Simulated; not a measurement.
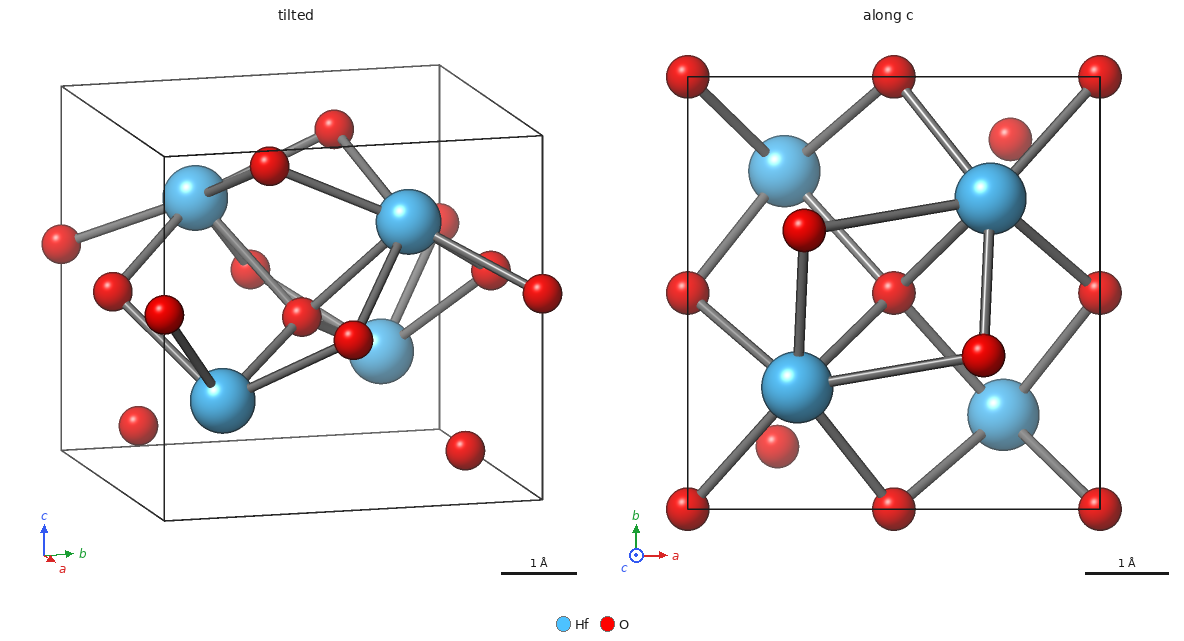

An orthographic ball-and-stick view of the structure, slightly off an axis and along the c axis. Atoms at the boundary of the conventional unit cell (the box) are drawn once for each face, edge or corner they touch.

HfO2, space group P2_12_12 (No. 18), a = 5.007 Å, b = 5.251 Å, c = 4.959 Å, α = 90.00°, β = 90.00°, γ = 90.00°. The model was built from a structure listed in the Materials Project. Earlier steps of the study, as a rule a relaxation of our own, may have changed the cell and positions, so they can lie some per cent off the listed ones. The program was used for an electronic-structure calculation on it.

This one geometry was computed with an electronic-structure code (DFT, plane waves, PAW) at five levels of theory: HSE06, PBE with spin-orbit coupling, PBE, PBE0 and r2SCAN. It was relaxed beforehand with r2SCAN.

Question: Which level gives the highest pressure at this volume, and what does that say about its equilibrium volume?

Answer: Highest: PBE with spin-orbit coupling (5.7 GPa) and PBE (6.0 GPa), which points to the largest equilibrium volume. Lowest, with the smallest volume: HSE06 (-0.1 GPa), PBE0 (0.0 GPa) and r2SCAN (0.0 GPa). Levels within 0.5 GPa of each other can't be told apart.

Question: How does the band gap change with the level of theory?

Answer: PBE with spin-orbit coupling: a gap of 4.16 eV, indirect; PBE: a gap of 4.16 eV, indirect; r2SCAN: a gap of 4.73 eV, direct; HSE06: a gap of 5.77 eV, indirect; PBE0: a gap of 6.51 eV, indirect.

Question: Collect the results in a table.

Answer:
| level | cutoff (eV) | k-mesh of the run's cell | gap (eV) | pressure (GPa) |
| --- | --- | --- | --- | --- |
| HSE06 | 420 | 4×4×4 | 5.77 | -0.1 |
| PBE with spin-orbit coupling | 420 | 6×6×6 | 4.16 | 5.7 |
| PBE | 420 | 6×6×6 | 4.16 | 6.0 |
| PBE0 | 420 | 4×4×4 | 6.51 | 0.0 |
| r2SCAN | 500 | 6×6×6 | 4.73 | 0.0 |

Gaps are taken on the k-mesh, the band path or extra points of each run.

Run times: 5 timed runs behind this (inputs of 12 atoms) needed 18 s to 1.9 min of wall time each (median 31 s), on one NVIDIA H100 GPU, with 2 threads of AMD EPYC 7R13 (Zen 3). Of these: r2SCAN single point, 18 s; PBE band structure, 18 s; PBE0 single point, 99 s; HSE06 single point, 1.9 min. Each time covers all that its run computed. The hosts were shared, so the times are rough. The program was a development build.
